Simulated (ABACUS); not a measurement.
# Electronic-structure run, with input and output: MgSe (part 2 of 2)

MgSe (2 atoms in the cell); Kohn-Sham DFT of a periodic cell, PBEsol, PseudoDojo NC SR 0.5 PBE stringent, no spin polarisation (ABACUS 3.10.1); cutoff 1428.6 eV, fermi-dirac of 0.05 eV. The structure derives from an entry of the Crystallography Open Database. It belongs to a series of runs on one base structure; here: bands on the converged density.

Geometry of the input (Å; fractional positions):
```
0.0000  2.7255  2.7255
2.7255  0.0000  2.7255
2.7255  2.7255  0.0000
Se 0.5000  0.5000  0.5000
Mg 0.0000  0.0000  0.0000
```

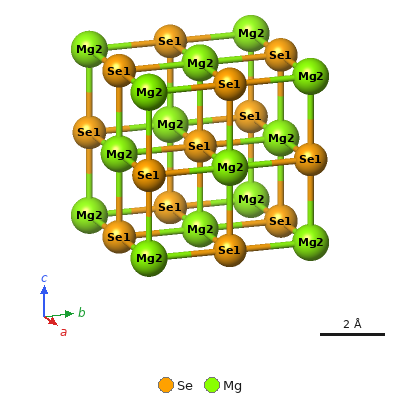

Figure 1. The structure as given in the input (ball-and-stick view of the cell 4 times as large as that of the calculation, set on its symmetry axes, seen slightly off an axis; atoms are numbered from 1 in the order of the input). An atom can appear more than once, as a periodic image.

The program's output, continued
```
 k(2/102) Iter steps (avg)=8 threshold=1e-07
 k(3/102) Iter steps (avg)=8 threshold=1e-07
 k(4/102) Iter steps (avg)=9 threshold=1e-07
 k(5/102) Iter steps (avg)=9 threshold=1e-07
 k(6/102) Iter steps (avg)=10 threshold=1e-07
 k(7/102) Iter steps (avg)=12 threshold=1e-07
 k(8/102) Iter steps (avg)=11 threshold=1e-07
 k(9/102) Iter steps (avg)=13 threshold=1e-07
 k(10/102) Iter steps (avg)=13 threshold=1e-07

 k(11/102) Iter steps (avg)=13 threshold=1e-07
 k(12/102) Iter steps (avg)=13 threshold=1e-07
 k(13/102) Iter steps (avg)=13 threshold=1e-07
 k(14/102) Iter steps (avg)=13 threshold=1e-07
 k(15/102) Iter steps (avg)=13 threshold=1e-07
 k(16/102) Iter steps (avg)=14 threshold=1e-07
 k(17/102) Iter steps (avg)=12 threshold=1e-07
 k(18/102) Iter steps (avg)=15 threshold=1e-07
 k(19/102) Iter steps (avg)=14 threshold=1e-07
 k(20/102) Iter steps (avg)=13 threshold=1e-07
 k(21/102) Iter steps (avg)=12 threshold=1e-07
 k(22/102) Iter steps (avg)=12 threshold=1e-07
 k(23/102) Iter steps (avg)=12 threshold=1e-07
 k(24/102) Iter steps (avg)=12 threshold=1e-07
 k(25/102) Iter steps (avg)=12 threshold=1e-07
 k(26/102) Iter steps (avg)=12 threshold=1e-07
[... levels at 26 k points of this process ...]

 Density error is 0.00000000000
                          Error Threshold = 1.00000000000e-07
----------------------------------------------------------
     Energy           Rydberg                 eV
----------------------------------------------------------
 E_KohnSham     -794.6746711362      -10812.1035837291
 E_KS(sigma->0) -794.6746711361      -10812.1035837268
 E_Harris       -794.6746711362      -10812.1035837291
 E_band         -139.6447461101      -1899.9642428609
 E_one_elec     -688.3786295750      -9365.8717436508
 E_Hartree      318.1485249352       4328.6327494132
 E_xc           -72.7821326483       -990.2517166093
 E_Ewald        -351.6624338478      -4784.6128728775
 E_entropy(-TS) -0.0000000003        -0.0000000046
 E_descf        0.0000000000         0.0000000000
 E_exx          0.0000000000         0.0000000000
 E_Fermi        0.6861831128         9.3360002054
----------------------------------------------------------

 charge density convergence is achieved
 final etot is -10812.103584 eV
 EFERMI = 9.3360002054 eV

 STATE ENERGY(eV) AND OCCUPATIONS    NSPIN == 1
 1/26 kpoint (Cartesian) = 0.0000 0.0000 0.0000 (4957 pws)
       1       -197.951      0.0196078
       2       -137.394      0.0196078
       3       -137.394      0.0196078
       4       -137.394      0.0196078
       5       -66.6946      0.0196078
       6       -37.5827      0.0196078
       7       -37.5827      0.0196078
       8       -37.5756      0.0196078
       9       -37.5756      0.0196078
      10       -37.5756      0.0196078
      11       -33.3699      0.0196078
      12       -33.3699      0.0196078
      13       -33.3699      0.0196078
      14       -4.56357      0.0196078
      15        8.42201      0.0196078
      16        8.42201      0.0196078
      17        8.42201      0.0196078
      18        10.9044    4.67308e-16
      19        15.8128    1.08528e-58
      20        15.8128    1.08528e-58
      21        15.8128    1.08528e-58
      22        18.4625    1.04835e-81
      23        18.4625    1.04835e-81
      24        19.2306    2.23583e-88
      25        19.6349        0.00000
      26        19.6349        0.00000
      27        19.6349        0.00000

 2/26 kpoint (Cartesian) = 0.0000 0.018345 0.0000 (4977 pws)
       1       -197.951      0.0196078
       2       -137.394      0.0196078
       3       -137.394      0.0196078
       4       -137.394      0.0196078
       5       -66.6945      0.0196078
       6       -37.5827      0.0196078
       7       -37.5827      0.0196078
       8       -37.5756      0.0196078
       9       -37.5756      0.0196078
      10       -37.5756      0.0196078
      11       -33.3699      0.0196078
      12       -33.3699      0.0196078
      13       -33.3699      0.0196078
      14       -4.53448      0.0196078
      15        8.14066      0.0196078
      16        8.35853      0.0196078
      17        8.35853      0.0196078
      18        11.2251    7.64798e-19
      19        15.5892    9.49857e-57
      20        15.9309    1.02192e-59
      21        15.9309    1.02192e-59
      22        17.6595    9.90318e-75
      23        18.5050    4.48225e-82
      24        19.5538        0.00000
      25        19.7153        0.00000
      26        19.7153        0.00000
      27        20.4227        0.00000

 3/26 kpoint (Cartesian) = 0.0000 0.036691 0.0000 (4965 pws)
       1       -197.951      0.0196078
       2       -137.394      0.0196078
       3       -137.394      0.0196078
       4       -137.394      0.0196078
       5       -66.6945      0.0196078
       6       -37.5827      0.0196078
       7       -37.5826      0.0196078
       8       -37.5757      0.0196078
       9       -37.5756      0.0196078
      10       -37.5756      0.0196078
      11       -33.3701      0.0196078
      12       -33.3700      0.0196078
      13       -33.3700      0.0196078
      14       -4.44877      0.0196078
      15        7.54254      0.0196078
      16        8.18382      0.0196078
      17        8.18382      0.0196078
      18        11.9238    6.52736e-25
      19        15.0833    2.35276e-52
      20        16.2641    1.30536e-62
      21        16.2641    1.30536e-62
      22        16.5253    7.03505e-65
      23        18.6317    3.55318e-83
      24        19.9615        0.00000
      25        19.9615        0.00000
      26        20.3587        0.00000
      27        21.5263        0.00000

 4/26 kpoint (Cartesian) = 0.0000 0.055036 0.0000 (4945 pws)
       1       -197.951      0.0196078
       2       -137.394      0.0196078
       3       -137.394      0.0196078
       4       -137.394      0.0196078
       5       -66.6945      0.0196078
       6       -37.5828      0.0196078
       7       -37.5826      0.0196078
       8       -37.5757      0.0196078
       9       -37.5755      0.0196078
      10       -37.5755      0.0196078
      11       -33.3704      0.0196078
      12       -33.3702      0.0196078
      13       -33.3702      0.0196078
      14       -4.31119      0.0196078
      15        6.87735      0.0196078
      16        7.93528      0.0196078
      17        7.93528      0.0196078
      18        12.6542    2.95625e-31
      19        14.5055    2.45788e-47
      20        15.5547    1.89319e-56
      21        16.7591    6.54863e-67
      22        16.7591    6.54863e-67
      23        18.8404    5.47413e-85
      24        20.3874        0.00000
      25        20.3874        0.00000
      26        21.4348        0.00000
      27        22.5578        0.00000

 5/26 kpoint (Cartesian) = 0.0000 0.073381 0.0000 (4937 pws)
       1       -197.951      0.0196078
       2       -137.394      0.0196078
       3       -137.394      0.0196078
       4       -137.394      0.0196078
       5       -66.6945      0.0196078
       6       -37.5829      0.0196078
       7       -37.5826      0.0196078
       8       -37.5757      0.0196078
       9       -37.5754      0.0196078
      10       -37.5754      0.0196078
      11       -33.3708      0.0196078
      12       -33.3704      0.0196078
      13       -33.3704      0.0196078
      14       -4.13008      0.0196078
      15        6.23442      0.0196078
      16        7.65422      0.0196078
      17        7.65422      0.0196078
      18        12.9351    1.07381e-33
      19        13.9521    1.57698e-42
      20        15.2007    2.25178e-53
      21        17.3531    4.53987e-72
      22        17.3531    4.53987e-72
      23        19.1263    1.79691e-87
      24        21.0109        0.00000
      25        21.0109        0.00000
      26        22.6855        0.00000
      27        23.5044        0.00000

 6/26 kpoint (Cartesian) = 0.0000 0.091726 0.0000 (4953 pws)
       1       -197.951      0.0196078
       2       -137.394      0.0196078
       3       -137.394      0.0196078
       4       -137.394      0.0196078
       5       -66.6945      0.0196078
       6       -37.5829      0.0196078
       7       -37.5825      0.0196078
       8       -37.5757      0.0196078
       9       -37.5753      0.0196078
      10       -37.5753      0.0196078
      11       -33.3713      0.0196078
      12       -33.3706      0.0196078
      13       -33.3706      0.0196078
      14       -3.91783      0.0196078
      15        5.64786      0.0196078
      16        7.37478      0.0196078
      17        7.37478      0.0196078
      18        12.4470    1.86636e-29
      19        13.4611    2.90132e-38
      20        15.7791    2.13104e-58
      21        17.9928    1.26034e-77
      22        17.9928    1.26034e-77
      23        19.4814        0.00000
      24        21.8440        0.00000
      25        21.8440        0.00000
      26        24.0724        0.00000
      27        24.4074        0.00000

[... levels at 20 further k points ...]

 --------------------------------------------
 !FINAL_ETOT_IS -10812.10358372912 eV
 --------------------------------------------

 Output bands in file: OUT.MgSe/BANDS_1.dat
```

Standard output
```
ABACUS v3.10.1

               Atomic-orbital Based Ab-initio Computation at UStc

 dft_functional readin is: pbesol
 dft_functional in pseudopot file is: PBE
 Please make sure this is what you need
 dft_functional readin is: pbesol
 dft_functional in pseudopot file is: PBE
 Please make sure this is what you need

%%%%%%%%%%%%%%%%%%%%%%%%%%%%%%%%%%%%%%%%%%%%%%%%%%%%%%%%%%%%%%%%%%%%%%%%%%%%%%%%%%%%%%%%%%%%%%%%%%%%%%%%%
 Warning: the number of valence electrons in pseudopotential > 6 for Se: [Ar] 3d10 4s2 4p4
 Warning: the number of valence electrons in pseudopotential > 2 for Mg: [Ne] 3s2
 Pseudopotentials with additional electrons can yield (more) accurate outcomes, but may be less efficient.
 If you're confident that your chosen pseudopotential is appropriate, you can safely ignore this warning.
%%%%%%%%%%%%%%%%%%%%%%%%%%%%%%%%%%%%%%%%%%%%%%%%%%%%%%%%%%%%%%%%%%%%%%%%%%%%%%%%%%%%%%%%%%%%%%%%%%%%%%%%%

 UNIFORM GRID DIM        : 48 * 48 * 48
 UNIFORM GRID DIM(BIG)   : 48 * 48 * 48
 ---------------------------------------------------------
 ---------------------------------------------------------
 SPIN    KPOINTS         PROCESSORS  THREADS
 1       102             4           4
 ---------------------------------------------------------
 Use plane wave basis
 ---------------------------------------------------------
 ELEMENT NATOM       XC
 Se      1
 Mg      1
 ---------------------------------------------------------
 Initial plane wave basis and FFT box
 ---------------------------------------------------------
 -------------------------------------------
 NONSELF-CONSISTENT :
 -------------------------------------------
 START CHARGE      : file
 ITER       ETOT/eV          EDIFF/eV         DRHO
 DA1     -1.08121036e+04   0.00000000e+00   0.0000e+00
```

Key numbers

| quantity | value |
| --- | --- |
| outcome | converged |
| space group (tolerance 0.01 Å) | Fm-3m (225) |
| electrons treated | 34 |
| gap on the band path | 1.77 eV |

Hardware: 4 MPI ranks of Intel Xeon Platinum 8375C (Ice Lake). The host was shared with other jobs.
